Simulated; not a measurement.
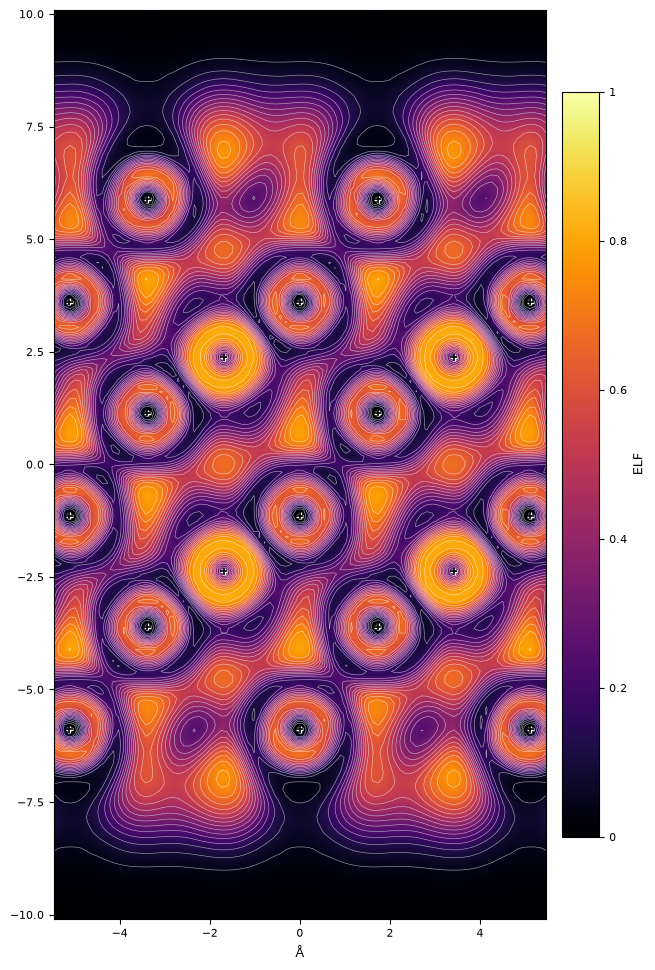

The ELF on a plane through atoms (crosses mark nuclei in the plane).

These are results of an electronic-structure code, DFT PBE, scalar-relativistic, plane waves, PAW, not measurements.

Candidates:
A. Si, a = 5.47 Å, b = 5.47 Å, c = 5.47 Å, α = 90.00°, β = 90.00°, γ = 90.00°. Space group Fd-3m; a cell that goes back to a database of computed crystals (as listed there, or changed since), not necessarily the ambient phase.
B. Ti$_{9}$O (slab), a = 5.11 Å, b = 5.11 Å, c = 26.78 Å, α = 90.00°, β = 90.00°, γ = 120.00°. Not relaxed (largest force 0.5 eV/Å); computed without spin polarisation.

**Which candidate gave the map?**

Candidate B: Ti$_{9}$O on the (010) plane of the calculation cell, a cut from vacuum to vacuum, which holds Ti and O. Ti–O (2.10 Å): the ELF peaks at about 0.80 in the valence shell of O, 0.6 Å from its nucleus, and is about 0.10 at the midpoint (no localised pair shows between them). Ti–Ti (2.86 Å): the ELF is about 0.25 at the midpoint: no localised pair shows between them.

Wall time of the runs: PBE cell relaxation (2 atoms), 2.1 s on 4 threads of Arm Neoverse N1; PBE single point (20 atoms), 40 s on 2 threads of Intel Xeon 6975P-C (Granite Rapids). The times give a sense of scale, and aren't a controlled comparison. The hosts were shared with other jobs. The program was a development build.
